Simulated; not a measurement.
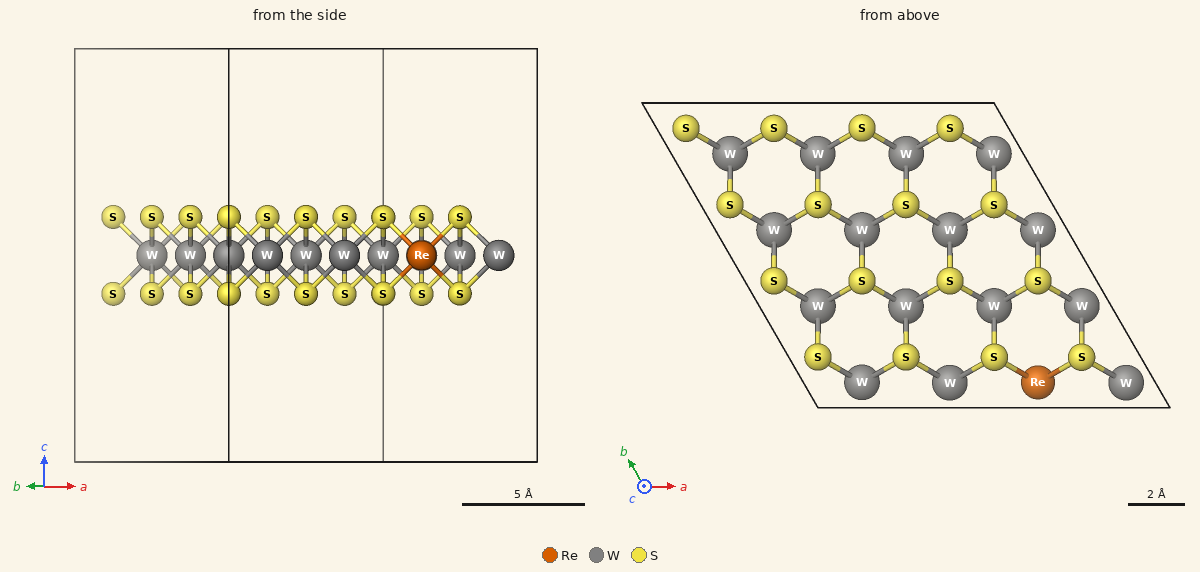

A ball-and-stick picture of a periodic sheet, seen from the side and from above. The surface normal points up in side views; the box is the simulation cell.

The cell holds 1 Re, 15 W, 32 S.

> How is each face terminated?

The top face ends in S, the bottom face in S. The two faces are alike.

> How thick is it?

About 3.2 Å from the lowest to the highest atom, with about 14 Å of vacuum to the next image.

> Name the atomic layers in order from the top face down.

Three planes: S / ReW15 / S.

> How are the atoms bonded?

Re is linked to six S in a trigonal prismatic arrangement at about 2.4 Å. The W atoms are each bonded to six S in a trigonal prismatic arrangement at about 2.4 Å. Not all metal-metal contacts are counted. The bonds build ReW15S32 layers parallel to the surface.

Starting structure: a structure listed in the Materials Project, repeated into a supercell with a point defect put in. The atoms were relaxed in a fixed cell with DFT PBE+D3(BJ), scalar-relativistic, plane waves, PAW.

The PBE+D3(BJ) relaxation behind this (48 atoms in its input) needed 3 min on 4 threads of Intel Xeon 6975P-C (Granite Rapids), with a peak memory of 8.2 GiB. The host was shared with other jobs. The program was a development build.
